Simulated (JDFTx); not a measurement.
## Geometry relaxation of AlNi (part 2 of 2)

Continued. System: AlNi (2 atoms in the cell). Method: Kohn-Sham DFT of a periodic cell, LDA, PseudoDojo-SR-PBE-0.5-standard, spin-polarised (JDFTx 1.7.0 (patched build)); cutoff 1333.36 eV, 4×4×4 k-mesh, fermi-dirac of 0.05 eV, collinear spins. The structure derives from an entry of the Crystallography Open Database.

Geometry of the input (Å; fractional positions):
```
2.8810  0.0000  0.0000
0.0000  2.8810  0.0000
0.0000  0.0000  2.8810
Ni 0.5000  0.5000  0.5000
Al 0.0000  0.0000  0.0000
```

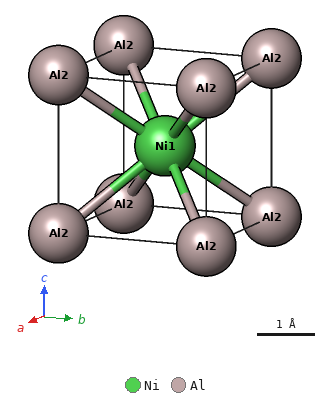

*The geometry at step 2 of the log (ball-and-stick view of the cell of the calculation, seen slightly off an axis; atoms are numbered from 1 in the order of the input).*

Output, continued:
```
-------- Electronic minimization -----------
Will mix electronic density at each iteration.
	FillingsUpdate:  mu: +0.510610506  nElectrons: 21.000000  magneticMoment: [ Abs: 0.00000  Tot: +0.00000 ]
	FillingsUpdate:  mu: +0.530625486  nElectrons: 21.000000  magneticMoment: [ Abs: 0.00000  Tot: +0.00000 ]
SCF: Cycle:  0   F: -166.220902963280906   dF: -3.102e-03   |Residual|: 7.209e-03   |deigs|: 2.360e-03
	FillingsUpdate:  mu: +0.529281603  nElectrons: 21.000000  magneticMoment: [ Abs: 0.00012  Tot: -0.00000 ]
SCF: Cycle:  1   F: -166.220867543684989   dF: +3.542e-05   |Residual|: 1.168e-02   |deigs|: 2.450e-03
	FillingsUpdate:  mu: +0.529886136  nElectrons: 21.000000  magneticMoment: [ Abs: 0.00008  Tot: -0.00000 ]
SCF: Cycle:  2   F: -166.220995428166873   dF: -1.279e-04   |Residual|: 4.060e-03   |deigs|: 1.256e-03
	FillingsUpdate:  mu: +0.530049420  nElectrons: 21.000000  magneticMoment: [ Abs: 0.00016  Tot: -0.00000 ]
SCF: Cycle:  3   F: -166.220999788572129   dF: -4.360e-06   |Residual|: 2.260e-03   |deigs|: 5.519e-04
	FillingsUpdate:  mu: +0.529973277  nElectrons: 21.000000  magneticMoment: [ Abs: 0.00004  Tot: -0.00000 ]
SCF: Cycle:  4   F: -166.221002838739366   dF: -3.050e-06   |Residual|: 6.734e-04   |deigs|: 2.084e-04
	FillingsUpdate:  mu: +0.529915282  nElectrons: 21.000000  magneticMoment: [ Abs: 0.00005  Tot: +0.00000 ]
SCF: Cycle:  5   F: -166.221002627637233   dF: +2.111e-07   |Residual|: 8.465e-04   |deigs|: 1.591e-04
	FillingsUpdate:  mu: +0.529946184  nElectrons: 21.000000  magneticMoment: [ Abs: 0.00001  Tot: -0.00000 ]
SCF: Cycle:  6   F: -166.221003081125787   dF: -4.535e-07   |Residual|: 1.924e-04   |deigs|: 8.306e-05
	FillingsUpdate:  mu: +0.529948252  nElectrons: 21.000000  magneticMoment: [ Abs: 0.00001  Tot: +0.00000 ]
SCF: Cycle:  7   F: -166.221003104236360   dF: -2.311e-08   |Residual|: 9.149e-05   |deigs|: 8.557e-06
	FillingsUpdate:  mu: +0.529950324  nElectrons: 21.000000  magneticMoment: [ Abs: 0.00000  Tot: -0.00000 ]
SCF: Cycle:  8   F: -166.221003112912655   dF: -8.676e-09   |Residual|: 5.858e-06   |deigs|: 8.149e-06
	FillingsUpdate:  mu: +0.529950461  nElectrons: 21.000000  magneticMoment: [ Abs: 0.00000  Tot: -0.00000 ]
SCF: Cycle:  9   F: -166.221003114696174   dF: -1.784e-09   |Residual|: 5.819e-06   |deigs|: 4.826e-06
	FillingsUpdate:  mu: +0.529950166  nElectrons: 21.000000  magneticMoment: [ Abs: 0.00000  Tot: -0.00000 ]
SCF: Cycle: 10   F: -166.221003115929818   dF: -1.234e-09   |Residual|: 1.096e-05   |deigs|: 5.455e-06
	FillingsUpdate:  mu: +0.529950194  nElectrons: 21.000000  magneticMoment: [ Abs: 0.00000  Tot: -0.00000 ]
SCF: Cycle: 11   F: -166.221003115957757   dF: -2.794e-11   |Residual|: 1.443e-05   |deigs|: 4.152e-06
	FillingsUpdate:  mu: +0.529949807  nElectrons: 21.000000  magneticMoment: [ Abs: 0.00000  Tot: -0.00000 ]
SCF: Cycle: 12   F: -166.221003116098160   dF: -1.404e-10   |Residual|: 8.369e-06   |deigs|: 2.445e-05
SCF: Converged (|Delta E|<1.000000e-09 for 2 iters).

Setting wave functions to eigenvectors of Hamiltonian
# Lattice vectors:
R =
[      5.36463            0            0  ]
[            0      5.36463            0  ]
[            0            0      5.36463  ]
unit cell volume = 154.39

# Strain tensor in Cartesian coordinates:
[   -0.0146346            0            0  ]
[            0   -0.0146346            0  ]
[            0            0   -0.0146346  ]

# Stress tensor in Cartesian coordinates [Eh/a0^3]:
[ -2.23204e-06            0            0  ]
[            0 -2.23204e-06            0  ]
[            0            0 -2.23204e-06  ]

# Ionic positions in lattice coordinates:
ion Ni   0.500000000000000   0.500000000000000   0.500000000000000 1
ion Al  -0.000000000000000  -0.000000000000000  -0.000000000000000 1

# Forces in Cartesian coordinates:
force Ni  -0.000000000000000   0.000000000000000   0.000000000000000 1
force Al   0.000000000000000   0.000000000000000  -0.000000000000000 1

# Energy components:
   Eewald =      -96.1324368449394910
       EH =       62.8403468710928479
     Eloc =     -168.0053082038522234
      Enl =      -25.8589087287561163
      Exc =      -22.2928042133468907
 Exc_core =        3.6550315561707638
       KE =       79.5734984372087837
-------------------------------------
     Etot =     -166.2205811264223598
       TS =        0.0004219896757997
-------------------------------------
        F =     -166.2210031160981600

LatticeMinimize: Iter:   2  F: -166.221003116098160  |grad|_K:  1.096e-04  alpha:  1.000e+00  linmin:  1.000e+00

#--- Lowdin population analysis ---
# oxidation-state Ni +0.509
# magnetic-moments Ni -0.000
# oxidation-state Al -0.307
# magnetic-moments Al +0.000

-------- Electronic minimization -----------
Will mix electronic density at each iteration.
	FillingsUpdate:  mu: +0.529949807  nElectrons: 21.000000  magneticMoment: [ Abs: 0.00000  Tot: -0.00000 ]
	FillingsUpdate:  mu: +0.529729156  nElectrons: 21.000000  magneticMoment: [ Abs: 0.00000  Tot: -0.00000 ]
SCF: Cycle:  0   F: -166.221003112774895   dF: -3.621e-07   |Residual|: 1.164e-04   |deigs|: 7.485e-06
	FillingsUpdate:  mu: +0.529752027  nElectrons: 21.000000  magneticMoment: [ Abs: 0.00000  Tot: -0.00000 ]
SCF: Cycle:  1   F: -166.221003104152004   dF: +8.623e-09   |Residual|: 1.935e-04   |deigs|: 4.355e-05
	FillingsUpdate:  mu: +0.529740923  nElectrons: 21.000000  magneticMoment: [ Abs: 0.00000  Tot: -0.00000 ]
SCF: Cycle:  2   F: -166.221003143787414   dF: -3.964e-08   |Residual|: 6.385e-05   |deigs|: 2.248e-05
	FillingsUpdate:  mu: +0.529738791  nElectrons: 21.000000  magneticMoment: [ Abs: 0.00000  Tot: +0.00000 ]
SCF: Cycle:  3   F: -166.221003145828377   dF: -2.041e-09   |Residual|: 1.165e-05   |deigs|: 6.867e-06
	FillingsUpdate:  mu: +0.529739170  nElectrons: 21.000000  magneticMoment: [ Abs: 0.00000  Tot: -0.00000 ]
SCF: Cycle:  4   F: -166.221003145970258   dF: -1.419e-10   |Residual|: 7.089e-06   |deigs|: 1.077e-06
	FillingsUpdate:  mu: +0.529739532  nElectrons: 21.000000  magneticMoment: [ Abs: 0.00000  Tot: +0.00000 ]
SCF: Cycle:  5   F: -166.221003145990721   dF: -2.046e-11   |Residual|: 2.803e-06   |deigs|: 1.232e-06
SCF: Converged (|Delta E|<1.000000e-09 for 2 iters).

Setting wave functions to eigenvectors of Hamiltonian
# Lattice vectors:
R =
[      5.36523            0            0  ]
[            0      5.36523            0  ]
[            0            0      5.36523  ]
unit cell volume = 154.442

# Strain tensor in Cartesian coordinates:
[   -0.0145231            0            0  ]
[            0   -0.0145231            0  ]
[            0            0   -0.0145231  ]

# Stress tensor in Cartesian coordinates [Eh/a0^3]:
[  3.75833e-07            0            0  ]
[            0  3.75833e-07            0  ]
[            0            0  3.75833e-07  ]

# Ionic positions in lattice coordinates:
ion Ni   0.500000000000000   0.500000000000000   0.500000000000000 1
ion Al  -0.000000000000000  -0.000000000000000  -0.000000000000000 1

# Forces in Cartesian coordinates:
force Ni   0.000000000000000  -0.000000000000000  -0.000000000000000 1
force Al   0.000000000000000   0.000000000000000  -0.000000000000000 1

# Energy components:
   Eewald =      -96.1215662600553173
       EH =       62.8473312629493321
     Eloc =     -168.0228857486460186
      Enl =      -25.8591289458144793
      Exc =      -22.2925760567095743
 Exc_core =        3.6550315510398459
       KE =       79.5732129164392603
-------------------------------------
     Etot =     -166.2205812807969778
       TS =        0.0004218651937320
-------------------------------------
        F =     -166.2210031459907214

LatticeMinimize: Iter:   3  F: -166.221003145990721  |grad|_K:  1.847e-05  alpha:  1.000e+00  linmin:  1.000e+00

#--- Lowdin population analysis ---
# oxidation-state Ni +0.509
# magnetic-moments Ni +0.000
# oxidation-state Al -0.307
# magnetic-moments Al -0.000

-------- Electronic minimization -----------
Will mix electronic density at each iteration.
	FillingsUpdate:  mu: +0.529739532  nElectrons: 21.000000  magneticMoment: [ Abs: 0.00000  Tot: -0.00000 ]
	FillingsUpdate:  mu: +0.529767829  nElectrons: 21.000000  magneticMoment: [ Abs: 0.00000  Tot: -0.00000 ]
SCF: Cycle:  0   F: -166.221003145508263   dF: -3.986e-09   |Residual|: 6.583e-06   |deigs|: 3.324e-07
	FillingsUpdate:  mu: +0.529766552  nElectrons: 21.000000  magneticMoment: [ Abs: 0.00000  Tot: -0.00000 ]
SCF: Cycle:  1   F: -166.221003148293590   dF: -2.785e-09   |Residual|: 1.788e-05   |deigs|: 2.486e-06
	FillingsUpdate:  mu: +0.529767117  nElectrons: 21.000000  magneticMoment: [ Abs: 0.00000  Tot: -0.00000 ]
SCF: Cycle:  2   F: -166.221003148482197   dF: -1.886e-10   |Residual|: 1.187e-05   |deigs|: 1.264e-06
	FillingsUpdate:  mu: +0.529767011  nElectrons: 21.000000  magneticMoment: [ Abs: 0.00000  Tot: -0.00000 ]
SCF: Cycle:  3   F: -166.221003148421602   dF: +6.060e-11   |Residual|: 1.757e-05   |deigs|: 6.408e-07
	FillingsUpdate:  mu: +0.529767505  nElectrons: 21.000000  magneticMoment: [ Abs: 0.00000  Tot: -0.00000 ]
SCF: Cycle:  4   F: -166.221003148545805   dF: -1.242e-10   |Residual|: 2.417e-06   |deigs|: 1.898e-06
	FillingsUpdate:  mu: +0.529767499  nElectrons: 21.000000  magneticMoment: [ Abs: 0.00000  Tot: -0.00000 ]
SCF: Cycle:  5   F: -166.221003148547993   dF: -2.188e-12   |Residual|: 2.254e-06   |deigs|: 4.405e-07
SCF: Converged (|Delta E|<1.000000e-09 for 2 iters).

Setting wave functions to eigenvectors of Hamiltonian
# Lattice vectors:
R =
[      5.36515            0            0  ]
[            0      5.36515            0  ]
[            0            0      5.36515  ]
unit cell volume = 154.435

# Strain tensor in Cartesian coordinates:
[    -0.014538            0            0  ]
[            0    -0.014538            0  ]
[            0            0    -0.014538  ]

# Stress tensor in Cartesian coordinates [Eh/a0^3]:
[  1.52038e-07            0            0  ]
[            0  1.52038e-07            0  ]
[            0            0  1.52038e-07  ]

# Ionic positions in lattice coordinates:
ion Ni   0.500000000000000   0.500000000000000   0.500000000000000 1
ion Al  -0.000000000000000  -0.000000000000000  -0.000000000000000 1

# Forces in Cartesian coordinates:
force Ni   0.000000000000000  -0.000000000000000   0.000000000000000 1
force Al   0.000000000000000   0.000000000000000   0.000000000000000 1

# Energy components:
   Eewald =      -96.1230160539535490
       EH =       62.8464306884693613
     Eloc =     -168.0205850966462719
      Enl =      -25.8591128862795649
      Exc =      -22.2926100774702398
 Exc_core =        3.6550315517237588
       KE =       79.5732806058549187
-------------------------------------
     Etot =     -166.2205812683016006
       TS =        0.0004218802463828
-------------------------------------
        F =     -166.2210031485479931

LatticeMinimize: Iter:   4  F: -166.221003148547993  |grad|_K:  7.470e-06  alpha:  1.000e+00  linmin: -1.000e+00
LatticeMinimize: Converged (|Delta F|<1.000000e-06 for 2 iters).

#--- Lowdin population analysis ---
# oxidation-state Ni +0.509
# magnetic-moments Ni +0.000
# oxidation-state Al -0.307
# magnetic-moments Al -0.000

Dumping 'run.eigStats' ...
	eMin: -3.256916 at state 0 ( [ +0.000000 +0.000000 +0.000000 ] spin 1 )
	HOMO: +0.527646 at state 8 ( [ +0.250000 +0.500000 +0.500000 ] spin 1 )
	mu  : +0.529767
	LUMO: +0.575207 at state 11 ( [ +0.000000 +0.000000 +0.250000 ] spin -1 )
	eMax: +1.330281 at state 0 ( [ +0.000000 +0.000000 +0.000000 ] spin 1 )
	HOMO-LUMO gap: +0.047561
	Optical gap  : +0.073162 at state 8 ( [ +0.250000 +0.500000 +0.500000 ] spin 1 )
Done!
```

Trajectory as extended XYZ (Å, eV, eV/Å), 5 frames, from step=0 to step=4:
```
2
Lattice="2.8810 0.0000 0.0000 0.0000 2.8810 0.0000 0.0000 0.0000 2.8810" Properties=species:S:1:pos:R:3:forces:R:3 step=0 energy=-4523.07893
Ni    1.4405    1.4405    1.4405    0.0000   0.0000   0.0000
Al    0.0000    0.0000    0.0000    0.0000   0.0000   0.0000
2
Lattice="2.8690 0.0000 0.0000 0.0000 2.8690 0.0000 0.0000 0.0000 2.8690" Properties=species:S:1:pos:R:3:forces:R:3 step=1 energy=-4523.09100
Ni    1.4345    1.4345    1.4345    0.0000   0.0000   0.0000
Al    0.0000    0.0000    0.0000    0.0000   0.0000   0.0000
2
Lattice="2.8388 0.0000 0.0000 0.0000 2.8388 0.0000 0.0000 0.0000 2.8388" Properties=species:S:1:pos:R:3:forces:R:3 step=2 energy=-4523.10392
Ni    1.4194    1.4194    1.4194    0.0000   0.0000   0.0000
Al    0.0000    0.0000    0.0000    0.0000   0.0000   0.0000
2
Lattice="2.8392 0.0000 0.0000 0.0000 2.8392 0.0000 0.0000 0.0000 2.8392" Properties=species:S:1:pos:R:3:forces:R:3 step=3 energy=-4523.10392
Ni    1.4196    1.4196    1.4196    0.0000   0.0000   0.0000
Al    0.0000    0.0000    0.0000    0.0000   0.0000   0.0000
2
Lattice="2.8391 0.0000 0.0000 0.0000 2.8391 0.0000 0.0000 0.0000 2.8391" Properties=species:S:1:pos:R:3:forces:R:3 step=4 energy=-4523.10392
Ni    1.4196    1.4196    1.4196    0.0000   0.0000   0.0000
Al    0.0000    0.0000    0.0000    0.0000   0.0000   0.0000
```

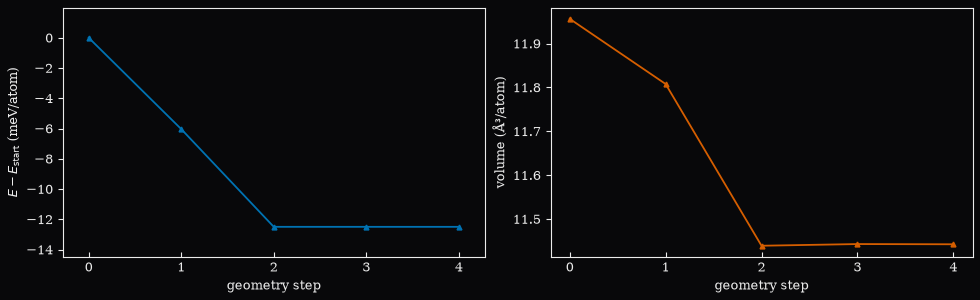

*Progress of the relaxation, step by step (steps are counted from 0).*

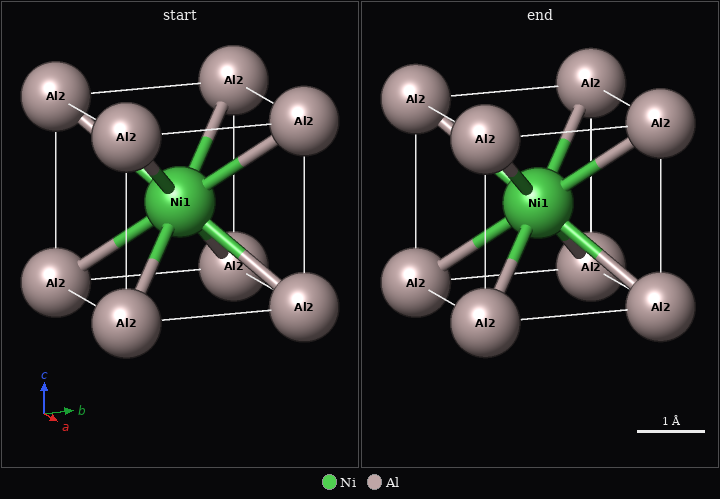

*Before (left) and after (right) the relaxation, at one scale (ball-and-stick view of the cell of the calculation, seen slightly off an axis).*

The energy falls by 12.5 meV per atom in 4 geometry steps. All forces vanish by symmetry, so only the cell relaxes. No atom moves by more than 0.005 Å relative to the cell. The volume changes by −4.3 %, with a = b = c 2.881 → 2.839 Å (−1.5 %). Among the contacts that change: Ni1–Al2 2.495 → 2.459 Å. The space group stays Pm-3m (No. 221). (Atoms are counted from 1 in the order of the input.)

Results in brief:

- outcome: converged
- space group (tolerance 0.01 Å): Pm-3m (221)
- electrons treated: 21
- free energy: −4523.1039 eV
- Fermi energy: 14.416 eV
- gap on the k-point mesh: none (metallic)
- net moment of the cell: 0.00 μB
- integrated absolute moment: 0.00 μB
- pressure: 0.00 GPa
- final volume: 22.88 Å³
- largest force (length of the vector) at the end: under 0.001 eV/Å
- final cell: a = 2.839 Å, b = 2.839 Å, c = 2.839 Å, α = 90.00°, β = 90.00°, γ = 90.00°
- hardware: 1 thread of Intel Xeon (Sapphire Rapids), 32 GiB of memory available, shared host

Remarks:

Notes on the run: WARNING: this pseudopotential is for another kind of functional than that of the calculation, 'lda-PW'. Points of doubt noted for this run: coarse mesh. The k-point mesh may be coarse for a cell of this size, so the results may not be converged.
